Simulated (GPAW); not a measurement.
# Cs (Fm-3m) in GPAW: settings compared

Aim: see how the results for Cs move with the level of theory and the settings. Levels: PBEsol, RPBE. Tasks: single point.

Program: GPAW 26.7.0. These are calculated values, not measurements. Logs are shortened: lines on timing, memory, paths and dates and some standing lists are left out, and cuts for length are marked. The log counts tension as positive stress, the text compression.

### Step 1. The crystal as given

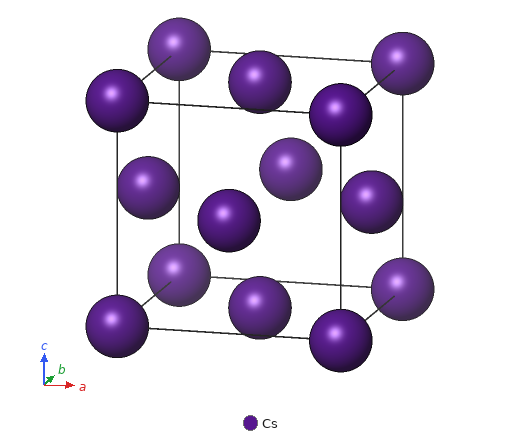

The structure, seen slightly off an axis (caesium purple).

This isn't the form of Cs at room conditions, which is bcc.

### Step 2. Single point, PBEsol

run.py reads:

```python
from ase.dft.bandgap import bandgap
from ase.io import read, write
from ase.units import GPa
from gpaw import GPAW, PW, setup_paths

setup_paths.insert(0, '.')

atoms = read('Cs.xyz')

calc = GPAW(mode=PW(600),
            xc='PBEsol',
            kpts={'size': (6, 6, 6), 'gamma': True},
            occupations={'name': 'methfessel-paxton', 'order': 0, 'width': 0.05},
            nbands=11,
            convergence={'density': 1e-05, 'energy': 1e-05},
            maxiter=150,
            txt='gpaw.txt')
atoms.calc = calc
energy = atoms.get_potential_energy()
forces = atoms.get_forces()
stress = atoms.get_stress()
calc.write('gs.gpw')
write('result.traj', atoms)
print(f'Energy: {energy:.6f} eV')
print('Forces (eV/A):')
print(forces.round(4))
print('Stress (GPa):', (stress / GPa).round(3))
print('Fermi level:', round(calc.get_fermi_level(), 4), 'eV')
print(f'Gap: {bandgap(calc)[0]:.4f} eV, direct: {bandgap(calc, direct=True)[0]:.4f} eV')
```

Cs.xyz reads:

```xyz
1
Lattice="0.0000000000 3.9483357400 3.9483357400 3.9483357400 0.0000000000 3.9483357400 3.9483357400 3.9483357400 0.0000000000" Properties=species:S:1:pos:R:3 pbc="T T T"
Cs     0.0000000000      0.0000000000      0.0000000000
```

Potentials or basis: PAW data sets generated in the run's folder for this functional, pw.

The run is started by

```sh
gpaw-setup -f PBEsol Cs
OMP_NUM_THREADS=1 python run.py
```

gpaw.txt:

```text
__  _  _
 | _ |_)|_||  |
 |__||  | ||/\| - 26.7.0

Input parameters:
  mode=PW(ecut=600.0),
  convergence={'density': 1e-05, 'energy': 1e-05},
  kpts=MonkhorstPack(size=(6, 6, 6), gamma=True),
  maxiter=150,
  nbands=11,
  occupations=Occupations(name='methfessel-paxton', order=0, width=0.05),
  xc=XC(name='PBEsol')

Diagonalizing LCAO Hamiltonian
Converting LCAO to pw mode

       Cs

Atoms  # Å, Bohr magnetons
|   | symbol |        x |        y |        z |    initial magnetic moments |
|---|--------|----------|----------|----------|-----------------------------|
| 0 |     Cs | 0.000000 | 0.000000 | 0.000000 | ( 0.0000,  0.0000,  0.0000) |

Unit cell  # Å
| periodic |        x |        y |        z |  lengths |    angles |
|----------|----------|----------|----------|----------|-----------|
|      yes | 0.000000 | 3.948336 | 3.948336 | 5.583790 | 60.000000 |
|      yes | 3.948336 | 0.000000 | 3.948336 | 5.583790 | 60.000000 |
|      yes | 3.948336 | 3.948336 | 0.000000 | 5.583790 | 60.000000 |

Number of symmetries: 48
Symmetry operations  # r_c * U_cc + t_c -> r_c
|    | kind |            matrix            |
|----|------|------------------------------|
|  0 |  σ   |  1, 0, 0,  1, 0,-1,  1,-1, 0 |
|  1 |  C2  |  1, 0, 0,  1,-1, 0,  1, 0,-1 |
|  2 |  E   |  1, 0, 0,  0, 1, 0,  0, 0, 1 |
|  3 |  σ   |  1, 0, 0,  0, 0, 1,  0, 1, 0 |
|  4 |  C4  |  1, 0,-1,  1, 0, 0,  1,-1, 0 |
|  5 |  S6  |  1, 0,-1,  1,-1, 0,  1, 0, 0 |
|  6 |  σ   |  1, 0,-1,  0, 1,-1,  0, 0,-1 |
|  7 |  C3  |  1, 0,-1,  0, 0,-1,  0, 1,-1 |
|  8 |  S6  |  1,-1, 0,  1, 0, 0,  1, 0,-1 |
|  9 |  C4  |  1,-1, 0,  1, 0,-1,  1, 0, 0 |
| 10 |  C3  |  1,-1, 0,  0,-1, 1,  0,-1, 0 |
| 11 |  σ   |  1,-1, 0,  0,-1, 0,  0,-1, 1 |
| 12 |  σ   |  0, 1, 0,  1, 0, 0,  0, 0, 1 |
| 13 |  C4  |  0, 1, 0,  0, 1,-1, -1, 1, 0 |
| 14 |  C3  |  0, 1, 0,  0, 0, 1,  1, 0, 0 |
| 15 |  S6  |  0, 1, 0, -1, 1, 0,  0, 1,-1 |
| 16 |  C2  |  0, 1,-1,  1, 0,-1,  0, 0,-1 |
| 17 |  σ   |  0, 1,-1,  0, 1, 0, -1, 1, 0 |
| 18 |  S4  |  0, 1,-1,  0, 0,-1,  1, 0,-1 |
| 19 |  C4  |  0, 1,-1, -1, 1, 0,  0, 1, 0 |
| 20 |  C3  |  0, 0, 1,  1, 0, 0,  0, 1, 0 |
| 21 |  σ   |  0, 0, 1,  0, 1, 0,  1, 0, 0 |
| 22 |  S6  |  0, 0, 1,  0,-1, 1, -1, 0, 1 |
| 23 |  C4  |  0, 0, 1, -1, 0, 1,  0,-1, 1 |
| 24 |  S4  |  0, 0,-1,  1, 0,-1,  0, 1,-1 |
| 25 |  C3  |  0, 0,-1,  0, 1,-1,  1, 0,-1 |
| 26 |  C2  |  0, 0,-1,  0,-1, 0, -1, 0, 0 |
| 27 |  S6  |  0, 0,-1, -1, 0, 0,  0,-1, 0 |
| 28 |  S4  |  0,-1, 1,  1,-1, 0,  0,-1, 0 |
| 29 |  C4  |  0,-1, 1,  0, 0, 1, -1, 0, 1 |
| 30 |  C2  |  0,-1, 1,  0,-1, 0,  1,-1, 0 |
| 31 |  σ   |  0,-1, 1, -1, 0, 1,  0, 0, 1 |
| 32 |  C3  |  0,-1, 0,  1,-1, 0,  0,-1, 1 |
| 33 |  S6  |  0,-1, 0,  0, 0,-1, -1, 0, 0 |
| 34 |  S4  |  0,-1, 0,  0,-1, 1,  1,-1, 0 |
| 35 |  C2  |  0,-1, 0, -1, 0, 0,  0, 0,-1 |
| 36 |  C2  | -1, 1, 0,  0, 1, 0,  0, 1,-1 |
| 37 |  S6  | -1, 1, 0,  0, 1,-1,  0, 1, 0 |
| 38 |  S4  | -1, 1, 0, -1, 0, 1, -1, 0, 0 |
| 39 |  C3  | -1, 1, 0, -1, 0, 0, -1, 0, 1 |
| 40 |  S6  | -1, 0, 1,  0, 0, 1,  0,-1, 1 |
| 41 |  C2  | -1, 0, 1,  0,-1, 1,  0, 0, 1 |
| 42 |  C3  | -1, 0, 1, -1, 1, 0, -1, 0, 0 |
| 43 |  S4  | -1, 0, 1, -1, 0, 0, -1, 1, 0 |
| 44 |  C2  | -1, 0, 0,  0, 0,-1,  0,-1, 0 |
| 45 |  i   | -1, 0, 0,  0,-1, 0,  0, 0,-1 |
| 46 |  σ   | -1, 0, 0, -1, 1, 0, -1, 0, 1 |
| 47 |  C2  | -1, 0, 0, -1, 0, 1, -1, 1, 0 |

BZ-sampling:
  Number of BZ points: 216
  Number of IBZ points: 16

  Monkhorst-Pack size: [6, 6, 6]
  Monkhorst-Pack shift: [0.08333333333333333, 0.08333333333333333, 0.08333333333333333]

K-points  # in reciprocal-cell coordinates
|     |                                coordinates |     weight |
|-----|--------------------------------------------|------------|
|   0 | (  0.00000000,   0.00000000,   0.00000000) | 0.00462963 |
|   1 | (  0.16666667,   0.16666667,   0.00000000) | 0.02777778 |
|   2 | (  0.16666667,   0.16666667,   0.16666667) | 0.03703704 |
|   3 | (  0.33333333,   0.16666667,   0.16666667) | 0.05555556 |
|   4 | (  0.33333333,   0.33333333,  -0.33333333) | 0.05555556 |
|   5 | (  0.33333333,   0.33333333,   0.00000000) | 0.02777778 |
|   6 | (  0.33333333,   0.33333333,   0.16666667) | 0.11111111 |
|   7 | (  0.33333333,   0.33333333,   0.33333333) | 0.03703704 |
|   8 | (  0.50000000,   0.33333333,  -0.33333333) | 0.11111111 |
|   9 | (  0.50000000,   0.33333333,  -0.16666667) | 0.05555556 |
| ... |                                            |            |
|  15 | (  0.50000000,   0.50000000,   0.50000000) | 0.01851852 |

Plane wave coefficients: 4128
Cutoff: 600.0 eV

Spin-components: 1 (collinear spins)
Bands:           11
Projectors:      5
Spin-degeneracy: 2
Datatype:        complex128

Parallelization:
  kpt:    1
  domain: 1
  band:   1

Density:
  Valence electrons: 9.0
  Components: 1
  Grid points: [32 32 32]
  Charge: 0.0  # |e|

Potential:
  Grid points: [32 32 32]

species:
  Cs:
    name:    Caesium
    Z:       55.0
    valence: 9
    core:    46
    charge:  0.0  # [|e|]
    compensation charges:
      type: gauss
      rc: 0.33  # [Å]
      lmax: 2
    cutoffs:
      filter: 2.06  # [Å]
      core: 2.51  # [Å]
    projectors
    | kind |    occ | energy [eV] | rcut [Å] |
    |------|--------|-------------|----------|
    |   5s |  2.000 |     -26.762 |    1.164 |
    |   6s |  1.000 |      -2.083 |    1.164 |
    |   5p |  6.000 |     -13.550 |    1.058 |
    |    p |        |      13.661 |    1.058 |
    |    d |        |       0.000 |    1.058 |

    Using partial waves for Cs as LCAO basis

Reference energy: -211715.069452  # eV

eigensolver:
  PPCG
  Converge bands: occupied
  niter=2

density mixing:
  MSR1-Mixer
  Pratt-step length: 0.05
  Maximum mixing coefficient: 0.75
  Old densities: 10
  SVD Regularization: 0.005
  Good broyden scale: 1.0
  Trust region scale: 1.0
  Backstep threshold: 4.0
  History deletion threshold: 6.0
  Fourier metric: weight=20.0, sigma=0.015

occupation numbers:
  Methfessel-Paxton:
    width: 0.0500  # eV
    order: 0

poisson solver:
  ecut: 4800.0  # eV

xc functional:
  name: PBEsol with 2 nearest neighbor stencil

convergence criteria:
- Maximum integral of absolute [dens]ity change: 1e-05 electrons / valence electron
- Maximum [total energy] change in last 3 cyles: 1e-05 eV / valence electron
- Maximum integral of absolute [eigenst]ate change: 4e-08 eV^2 / valence electron
maximum number of iterations: 150

SCF iterations
|iter     | |      energy | eigst |  dens |
|---------|-|-------------|-------|-------|
|iter:   1| |   -1.264226 | -0.60 |       |
|iter:   2| |   -1.220144 | -2.24 | -1.03 |
|iter:   3| |   -0.906375 | -1.70 | -1.07 |
|iter:   4| |   -0.894040 | -2.92 | -1.67 |
|iter:   5| |   -0.893406 | -3.94 | -2.02 |
|iter:   6| |   -0.893418 | -5.26 | -2.99 |
|iter:   7| |   -0.893421c| -6.33 | -3.36 |
|iter:   8| |   -0.893421c| -7.48c| -4.75 |
|iter:   9| |   -0.893421c| -8.06c| -5.26c|

Converged in 9 steps
Energy contributions relative to reference atoms: (reference = -211715.069452)

Energy contributions:
  Kinetic:           0.189320
  Coulomb:          -0.113635
  Zero:             -0.012259
  External:          0.000000
  Xc:               -0.955454
  Entropy:          -0.002788
  Spinorbit:         0.000000
  ----------------------------
  Free energy:      -0.894814
  Extrapolated:     -0.893421

dipole moment: (-44.506964, -44.506964, -44.506964)  # |e|*Ang

Fermi level: 1.585
Eigenvalues  # (at kpt = [0.000, 0.000, 0.000])
| band index |      eig [eV] | occ [0-2] |
|------------|---------------|-----------|
|          0 |       -22.245 |     2.000 |
|          1 |        -8.999 |     2.000 |
|          2 |        -8.999 |     2.000 |
|          3 |        -8.999 |     2.000 |
|          4 |         0.016 |     2.000 |
|          5 |         4.048 |     0.000 |
|          6 |         4.048 |     0.000 |
|          7 |         4.048 |     0.000 |
|          8 |         5.077 |     0.000 |
|          9 |         5.077 |     0.000 |
|         10 |         6.361 |     0.000 |

No gap
No difference between direct/indirect transitions

Forces  # eV/Ang
|       x |        y |       z |
|---------|----------|---------|
| 0.00000 | -0.00000 | 0.00000 |  # Cs   0

Stress tensor  # eV/Ang^3
|        x |        y |        z |
|----------|----------|----------|
| 0.001121 | 0.000000 | 0.000000 |
| 0.000000 | 0.001121 | 0.000000 |
| 0.000000 | 0.000000 | 0.001121 |

# Writing to gs.gpw (mode='')
```

Run time: 13 s. Hardware: 1 thread of Arm Neoverse V1, shared host; peak memory 0.18 GiB.

What came out:

| Quantity | Value |
| --- | --- |
| Free energy | -0.8948 eV |
| Pressure | -0.2 GPa |
| Band gap on the k mesh | none (metal or under the smearing width) |

Levels at points of the mesh, in eV from the Fermi level:
```tsv
k point	band 3	band 4	band 5	band 6	band 7
(0.00, 0.00, 0.00)	-10.58	-10.58	-1.57	2.46	2.46
(0.50, 0.50, 0.00)	-10.62	-10.62	0.36	1.13	1.37
(0.50, 0.50, 0.50)	-10.60	-10.60	0.03	0.75	2.33
```

### Step 3. Single point, RPBE

run.py reads:

```python
from ase import Atoms
from ase.dft.bandgap import bandgap
from ase.io import write
from ase.units import Bohr, GPa
from gpaw import GPAW, PW
from gpaw.elf import elf_from_dft_calculation

atoms = Atoms(['Cs'],
              cell=[[0.0, 3.94833574, 3.94833574],
                    [3.94833574, 0.0, 3.94833574],
                    [3.94833574, 3.94833574, 0.0]],
              scaled_positions=[[0.0, 0.0, 0.0]],
              pbc=True)

calc = GPAW(mode=PW(600),
            xc='RPBE',
            kpts={'size': (6, 6, 6), 'gamma': True},
            occupations={'name': 'methfessel-paxton', 'order': 0, 'width': 0.02},
            nbands=11,
            convergence={'density': 1e-05, 'energy': 1e-05},
            maxiter=150,
            txt='gpaw.txt')
atoms.calc = calc
energy = atoms.get_potential_energy()
forces = atoms.get_forces()
stress = atoms.get_stress()
calc.write('gs.gpw')
write('result.traj', atoms)
print(f'Energy: {energy:.6f} eV')
print('Forces (eV/A):')
print(forces.round(4))
print('Stress (GPa):', (stress / GPa).round(3))
print('Fermi level:', round(calc.get_fermi_level(), 4), 'eV')
print(f'Gap: {bandgap(calc)[0]:.4f} eV, direct: {bandgap(calc, direct=True)[0]:.4f} eV')

# fields on the real-space grid
write('density.cube', atoms, data=calc.get_pseudo_density() * Bohr**3)
write('potential.cube', atoms, data=calc.get_electrostatic_potential())
write('elf.cube', atoms, data=elf_from_dft_calculation(calc).data)
```

Potentials or basis: the program's PAW data sets (release 1.2.1) made for this functional, pw.

The run is started by

```sh
OMP_NUM_THREADS=1 python run.py
```

Wall time 12 s (1 thread of Arm Neoverse V1, shared host); peak memory 0.18 GiB.

The run converged. Its results:

* Free energy: -0.6990 eV
* Pressure: 0.2 GPa
* Band gap on the k mesh: none (metal or under the smearing width)

Levels at points of the mesh, in eV from the Fermi level:
| k point | band 3 | band 4 | band 5 | band 6 | band 7 |
| --- | --- | --- | --- | --- | --- |
| (0.00, 0.00, 0.00) | -10.67 | -10.67 | -1.54 | 2.50 | 2.50 |
| (0.50, 0.50, 0.00) | -10.71 | -10.71 | 0.36 | 1.14 | 1.37 |
| (0.50, 0.50, 0.50) | -10.69 | -10.69 | 0.08 | 0.72 | 2.35 |

The maps below are laid out on the conventional cell.

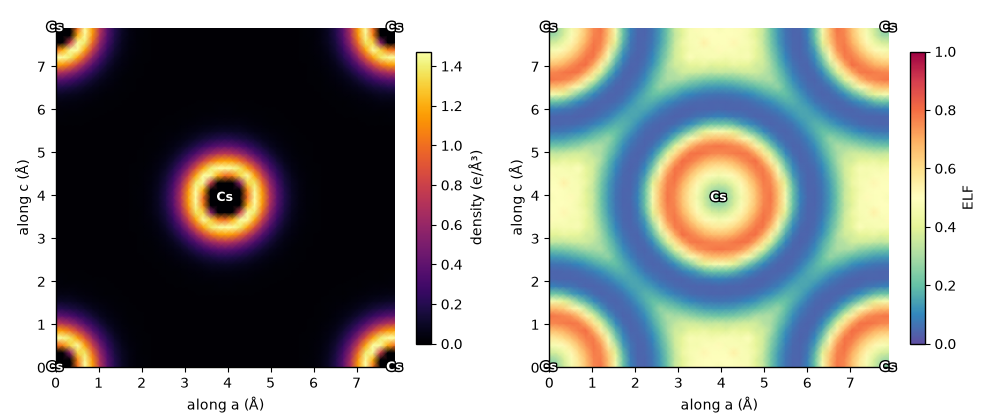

Density (left) and ELF (right) in the ac plane at y = 0.000 (fractional), which holds Cs. Only atoms in the plane are labelled. Both are smooth PAW fields of the valence electrons: close to the nuclei they are not physical.

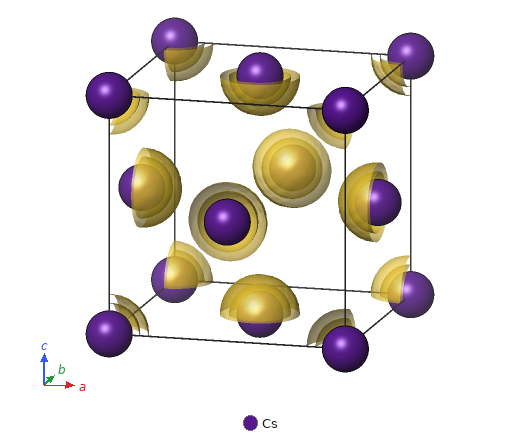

Surface of ELF = 0.74, just under the lower of the main maxima, in one cell; it is cut at the cell's faces.

ELF peaks at 0.80 beside Cs, off the lines to its neighbours, 1.2 Å from Cs.

The run has no spin-orbit coupling, so splittings on Cs are missing.

### Step 4. Single point, PBEsol

run.py reads:

```python
from ase.dft.bandgap import bandgap
from ase.io import read, write
from ase.units import GPa
from gpaw import GPAW, PW, setup_paths

setup_paths.insert(0, '.')

atoms = read('POSCAR')

calc = GPAW(mode=PW(600),
            xc='PBEsol',
            kpts={'size': (6, 6, 6), 'gamma': True},
            occupations={'name': 'methfessel-paxton', 'order': 0, 'width': 0.1},
            nbands=11,
            convergence={'density': 1e-05, 'energy': 1e-05},
            maxiter=150,
            txt='gpaw.txt')
atoms.calc = calc
energy = atoms.get_potential_energy()
forces = atoms.get_forces()
stress = atoms.get_stress()
calc.write('gs.gpw')
write('result.traj', atoms)
print(f'Energy: {energy:.6f} eV')
print('Forces (eV/A):')
print(forces.round(4))
print('Stress (GPa):', (stress / GPa).round(3))
print('Fermi level:', round(calc.get_fermi_level(), 4), 'eV')
print(f'Gap: {bandgap(calc)[0]:.4f} eV, direct: {bandgap(calc, direct=True)[0]:.4f} eV')
```

POSCAR reads:

```
Cs
1.0
    0.0000000000      3.9483357400      3.9483357400
    3.9483357400      0.0000000000      3.9483357400
    3.9483357400      3.9483357400      0.0000000000
Cs
1
Direct
    0.0000000000      0.0000000000      0.0000000000
```

Potentials or basis: PAW data sets generated in the run's folder for this functional, pw.

The run is started by

```sh
gpaw-setup -f PBEsol Cs
OMP_NUM_THREADS=1 python run.py
```

gpaw.txt:

```text
__  _  _
 | _ |_)|_||  |
 |__||  | ||/\| - 26.7.0

Input parameters:
  mode=PW(ecut=600.0),
  convergence={'density': 1e-05, 'energy': 1e-05},
  kpts=MonkhorstPack(size=(6, 6, 6), gamma=True),
  maxiter=150,
  nbands=11,
  occupations=Occupations(name='methfessel-paxton', order=0, width=0.1),
  xc=XC(name='PBEsol')

Diagonalizing LCAO Hamiltonian
Converting LCAO to pw mode

       Cs

Atoms  # Å, Bohr magnetons
|   | symbol |        x |        y |        z |    initial magnetic moments |
|---|--------|----------|----------|----------|-----------------------------|
| 0 |     Cs | 0.000000 | 0.000000 | 0.000000 | ( 0.0000,  0.0000,  0.0000) |

Unit cell  # Å
| periodic |        x |        y |        z |  lengths |    angles |
|----------|----------|----------|----------|----------|-----------|
|      yes | 0.000000 | 3.948336 | 3.948336 | 5.583790 | 60.000000 |
|      yes | 3.948336 | 0.000000 | 3.948336 | 5.583790 | 60.000000 |
|      yes | 3.948336 | 3.948336 | 0.000000 | 5.583790 | 60.000000 |

Number of symmetries: 48
[... 171 lines left out ...]

Converged in 9 steps
Energy contributions relative to reference atoms: (reference = -211715.069452)

Energy contributions:
  Kinetic:           0.164396
  Coulomb:          -0.086715
  Zero:             -0.012164
  External:          0.000000
  Xc:               -0.955085
  Entropy:          -0.008676
  Spinorbit:         0.000000
  ----------------------------
  Free energy:      -0.898244
  Extrapolated:     -0.893906

dipole moment: (-44.507006, -44.507006, -44.507006)  # |e|*Ang

Fermi level: 1.601
Eigenvalues  # (at kpt = [0.000, 0.000, 0.000])
| band index |      eig [eV] | occ [0-2] |
|------------|---------------|-----------|
|          0 |       -22.243 |     2.000 |
|          1 |        -8.997 |     2.000 |
|          2 |        -8.997 |     2.000 |
|          3 |        -8.997 |     2.000 |
|          4 |         0.017 |     2.000 |
|          5 |         4.048 |     0.000 |
|          6 |         4.048 |     0.000 |
|          7 |         4.048 |     0.000 |
|          8 |         5.078 |     0.000 |
|          9 |         5.078 |     0.000 |
|         10 |         6.361 |     0.000 |

No gap
No difference between direct/indirect transitions

Forces  # eV/Ang
|       x |       y |        z |
|---------|---------|----------|
| 0.00000 | 0.00000 | -0.00000 |  # Cs   0

Stress tensor  # eV/Ang^3
|         x |         y |         z |
|-----------|-----------|-----------|
|  0.001148 |  0.000000 | -0.000000 |
|  0.000000 |  0.001148 | -0.000000 |
| -0.000000 | -0.000000 |  0.001148 |

# Writing to gs.gpw (mode='')
```

stdout:

```text
Energy: -0.893906 eV
Forces (eV/A):
[[ 0.  0. -0.]]
Stress (GPa): [ 0.184  0.184  0.184 -0.    -0.     0.   ]
Fermi level: 1.6014 eV
Gap: 0.0000 eV, direct: 0.0000 eV
```

Run time: 13 s. Hardware: 1 thread of Arm Neoverse V1, shared host; peak memory 0.18 GiB.

Results:

```
Free energy            : -0.8982 eV
Pressure               : -0.2 GPa
Band gap on the k mesh : none (metal or under the smearing width)
```

### Step 5. The runs side by side

```tsv
level	potentials or basis	smearing	gap on the mesh (eV)	pressure (GPa)
PBEsol	PAW data sets generated in the run's folder for this functional, pw	gaussian 0.05 eV	none	-0.2
RPBE	the program's PAW data sets (release 1.2.1) made for this functional, pw	gaussian 0.02 eV	none	0.2
PBEsol	PAW data sets generated in the run's folder for this functional, pw	gaussian 0.1 eV	none	-0.2
```

Alike in all rows: task single point; no spin polarisation; cell as given; k mesh 6 × 6 × 6; cutoff (eV) 600.

Absolute energies hang on the potentials; compare differences alone.
